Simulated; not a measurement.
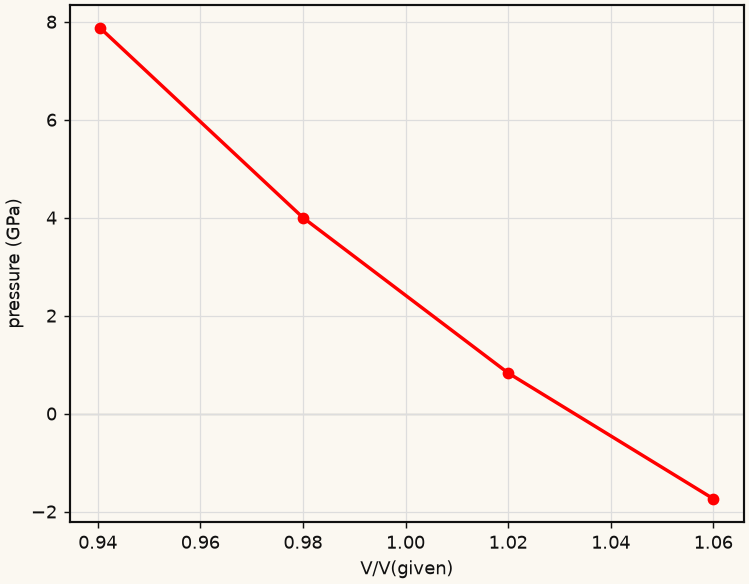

The figure shows the pressure against V/V(given) for ZnS, space group P6_3mc (No. 186).

Structure:
```
Zn S
1.0
     3.81100    0.00000    0.00000
    -1.90550    3.30040    0.00000
     0.00000    0.00000    6.23400
Zn S
2 2
Cartesian
  0.0000 2.2003 0.0000
  1.9055 1.1001 3.1170
  0.0000 2.2003 2.4001
  1.9055 1.1001 5.5171
```

Calculation: periodic Kohn-Sham DFT of a crystal at fixed atoms, scaled to the stated factor times the given cell; pressure positive in compression. Level: PBE.

method frozen-core PAW; relativity scalar; k mesh 8×8×5; occupations Fermi–Dirac; smearing width 0.03 eV; wave cutoff 420 eV; PAW set soft_2.

V(given) is 19.60 Å³/atom.

From this curve and the settings, what does the calculation give for the largest field gradient Vzz at the same points?

The largest field gradient Vzz falls from 1.917 1e21 V/m² at V/V(given) 0.941 to 1.725 1e21 V/m² at 1.060.

| V/V(given) | largest field gradient Vzz (1e21 V/m²) |
| --- | --- |
| 0.941 | 1.917 |
| 0.980 | 1.849 |
| 1.020 | 1.783 |
| 1.060 | 1.725 |

Note: the atomic fractions, and in a volume scan the shape, are frozen while scaling, which makes layered, chain and framework solids too stiff.

Time and hardware: 4 timed runs behind this (inputs of 4 atoms) took 4.7 to 6.4 s of wall time each, on one thread of Intel Xeon. Launch command: `dft run input.yaml --threads 1 --pin off --max-ram 4096MiB --backend cpu --events-out ev --progress --plain --runs-dir out`. The hosts were shared, and the program was a development build.
